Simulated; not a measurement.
Cell and atoms:

```
Al H O
1.0
     9.39000    0.00000    0.00000
     0.00000    2.83300    0.00000
     0.00000    0.00000    4.37400
Al H O
4 4 8
Direct
  0.85580 0.25000 0.04520
  0.14420 0.75000 0.95480
  0.64420 0.75000 0.54520
  0.35580 0.25000 0.45480
  0.10000 0.25000 0.40000
  0.90000 0.75000 0.60000
  0.40000 0.75000 0.90000
  0.60000 0.25000 0.10000
  0.19940 0.25000 0.71040
  0.80060 0.75000 0.28960
  0.30060 0.75000 0.21040
  0.69940 0.25000 0.78960
  0.05360 0.25000 0.19900
  0.94640 0.75000 0.80100
  0.44640 0.75000 0.69900
  0.55360 0.25000 0.30100
```

Question: Before looking at a picture, describe the arrangement of atoms.

Answer: Its composition is AlHO2. Its lattice is primitive orthorhombic, its space group Pnma (No. 62). The cell has 16 atoms, namely 4 Al, 4 H, 8 O. The coordination shell of Al holds six O in a distorted octahedral arrangement at 1.85 to 1.98 Å. Each H atom is coordinated by one O at 0.98 Å. O takes two kinds of site: 4c with three Al at 1.85 Å; 4c with three Al and one H (1.97 to 1.98 Å to Al, 0.98 Å to H). The bonds build a three-dimensional framework.

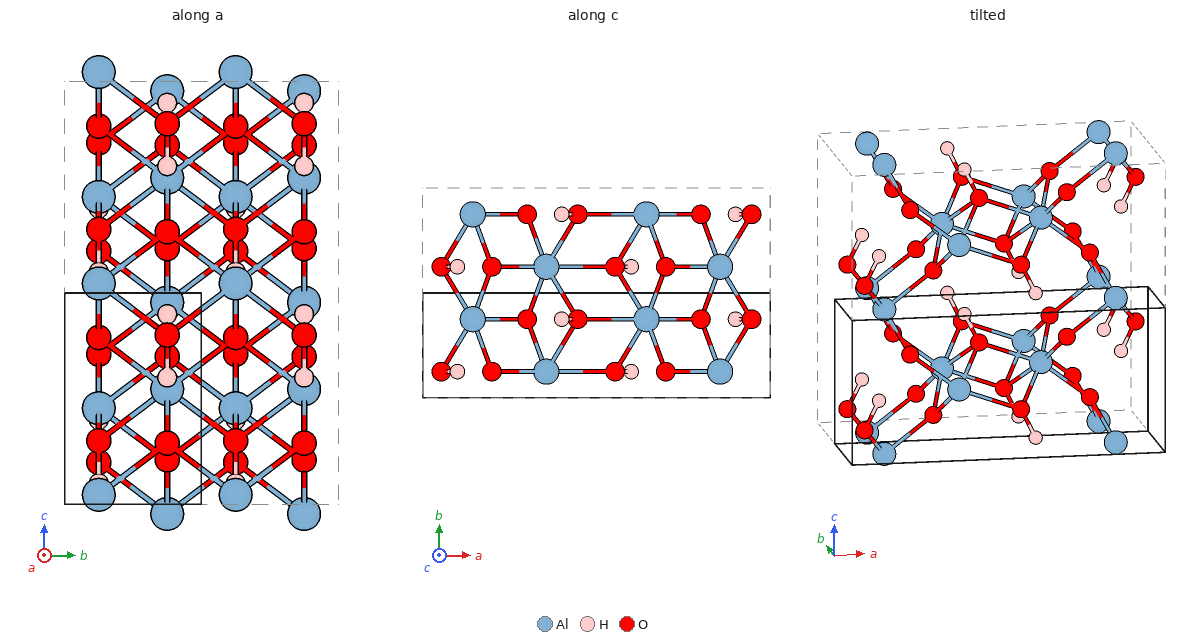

A ball-and-stick rendering, viewed along the a axis, along the c axis and slightly off an axis. One conventional unit cell is drawn solid; the view covers 1×2×2 cells.

The structure was taken from a structure as deposited in the Crystallography Open Database. Earlier steps of the study may have refined or changed the cell and positions. The program was used for an electronic-structure calculation on it.

At this level of theory the cell isn't at rest (compressed, at 10 GPa and force components up to 1.2 eV/Å), so its distances can differ from those at equilibrium, the more so the softer the solid.

The run behind this (16 atoms in its input) needed 17 s on one thread of Intel Xeon Platinum 8259CL (Skylake/Cascade Lake), with a peak memory of 0.52 GiB. Command: `dft run input.yaml --threads 1 --pin off --max-ram 3072MiB --backend cpu --events-out ev --progress --plain --runs-dir out`. The host was shared, and the program was a development build.
